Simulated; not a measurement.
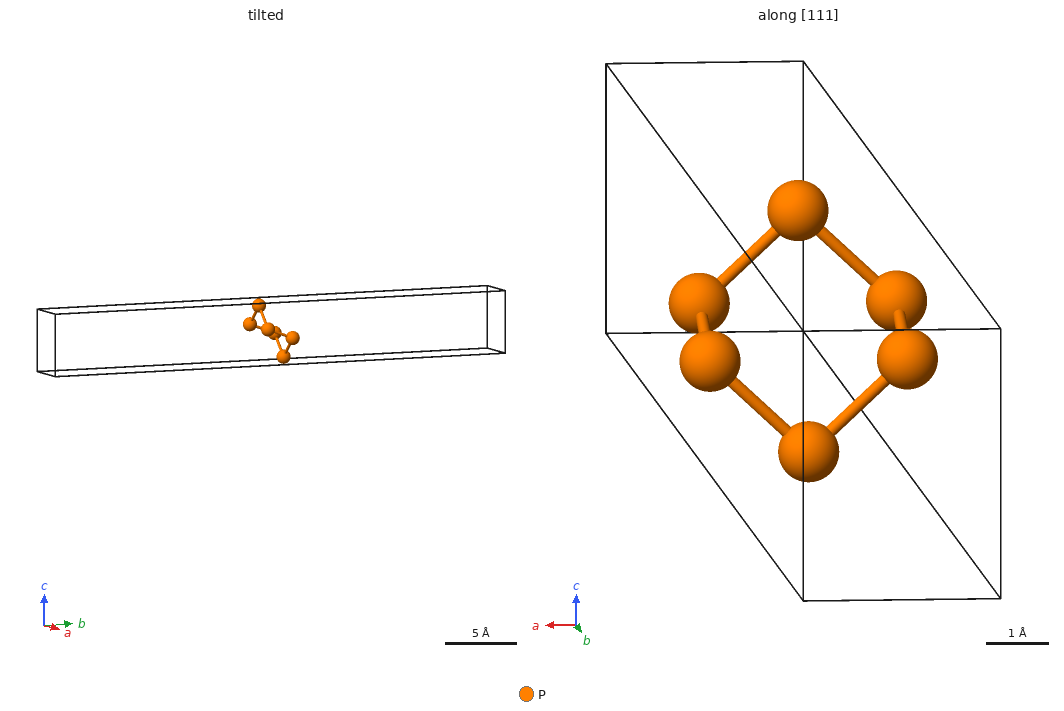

Structure drawing (ball-and-stick), viewed slightly off an axis and along [111]. The frame is the simulation cell; atoms at its boundary are shown with their periodic copies.

The element is phosphorus. The cell holds four atoms. P is coordinated by three P in a trigonal pyramidal arrangement at about 2.0 to 2.2 Å. The contacts within bonding distance build P layers parallel to (010).

Provenance: a structure listed in the Materials Project. The cell was then strained or its atoms displaced on purpose. It went into a calculation with the program.

At this level of theory the cell isn't at rest (force components up to 3.3 eV/Å), so its distances can differ from those at equilibrium, the more so the softer the solid.

The PBE single point behind this (4 atoms in its input) needed 22 s of wall time on one thread (processor not recorded). The program was a development build.
